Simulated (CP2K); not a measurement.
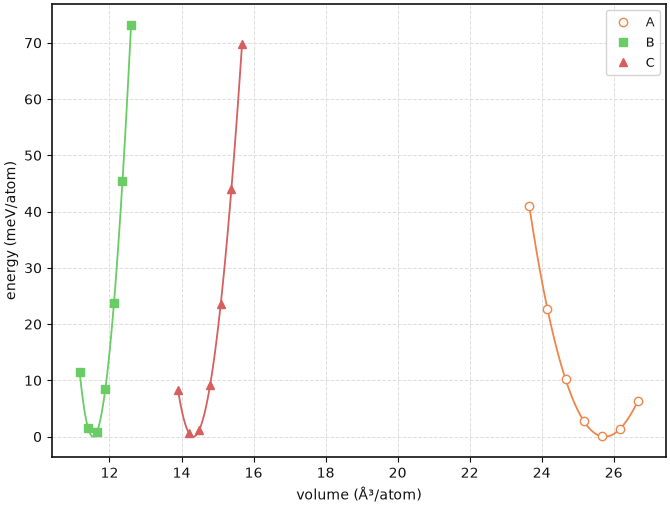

The plot gives the computed energy against volume, with one curve for each compound, for HfN, InP and RuN (all in space group F-43m (No. 216)). The labels are replaced by letters.

Computed with CP2K 2026.2: DFT in Gaussian orbitals with a plane-wave density, no spin polarisation; energies at scaled volumes of the given cell, shape and fractions fixed, counted from the fit's minimum, third-order Birch-Murnaghan fit. Level: PBEsol.

- occupations: Fermi–Dirac
- potentials: GTH PBE with UZH TZVP basis
- density cutoff: 6123 eV

> Which letter stands for which compound?

A: InP; B: RuN; C: HfN.

Run times: 3 timed runs behind this (PBEsol equation of state) took 5 to 10 min of wall time each, on one thread of Arm Neoverse V2 or Intel Xeon Platinum 8259CL (Skylake/Cascade Lake). Shared hosts.
